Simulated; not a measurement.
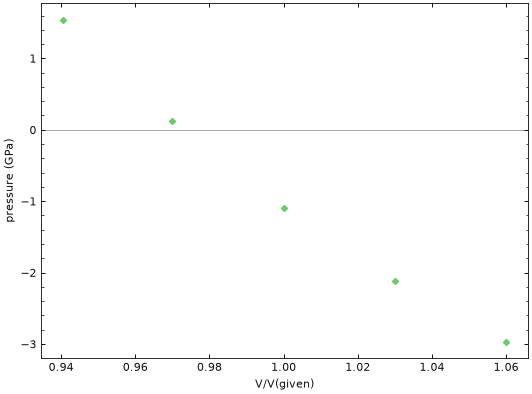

Calculation: periodic Kohn-Sham DFT of a crystal at fixed atoms, scaled to the stated factor times the given cell; pressure positive in compression. Level: PBEsol, no spin-orbit coupling.

method frozen-core PAW; relativity scalar; k mesh 9×9×9; occupations Fermi–Dirac; smearing width 0.08 eV; wave cutoff 420 eV; PAW set soft_2.

Cell as given: a = 3.755 Å, b = 3.755 Å, c = 3.755 Å, α = 90.00°, β = 90.00°, γ = 90.00°; 2 atoms.

**Figure.** Pressure against V/V(given) for CaHg, space group Pm-3m (No. 221).

V(given) is 26.47 Å³/atom.

The pressure falls from 1.544 GPa at V/V(given) 0.941 to −2.970 GPa at 1.060, and changes sign near 0.973. The volume at zero pressure from a fit of the pressures is 25.8 Å³/atom. The bulk modulus from that fit is 42.4 GPa.

Caveats: PAW files made with PBE; no spin-orbit coupling on heavy atoms.

One of the inputs:
```
crystal:
  lattice:
    - [3.75465468, 0.0, 0.0]
    - [0.0, 3.75465468, 0.0]
    - [0.0, 0.0, 3.75465468]
  atoms:
    - { symbol: Ca, position: [0.0, 0.0, 0.0] }
    - { symbol: Hg, position: [0.5, 0.5, 0.5] }
kpoints:
  mp_grid: { grid: [9, 9, 9] }
  band_path:
    path:
      - [0.0, 0.0, 0.0]
      - [0.0, 0.5, 0.0]
      - [0.5, 0.5, 0.0]
      - [0.0, 0.0, 0.0]
      - [0.5, 0.5, 0.5]
      - [0.0, 0.5, 0.0]
      - [0.5, 0.5, 0.5]
      - [0.5, 0.5, 0.0]
    npoints: 8
scf:
  occupations: { method: fermi_dirac, width: 0.08 }
hamiltonian:
  xc: pbesol
  pseudopotentials: { kind: paw }
output:
  forces: true
  stress: true
  eigenvalues: true
  efg: { contact_densities: true }
  populations: true
  bader: true
  dos: { projected: true, de: 0.2, e_range: [-14, 8] }
```

Timing: 5 timed runs behind this (inputs of 2 atoms) took 2.9 to 10 s of wall time each (median 3 s), on one thread (processor not recorded). The program was a development build.
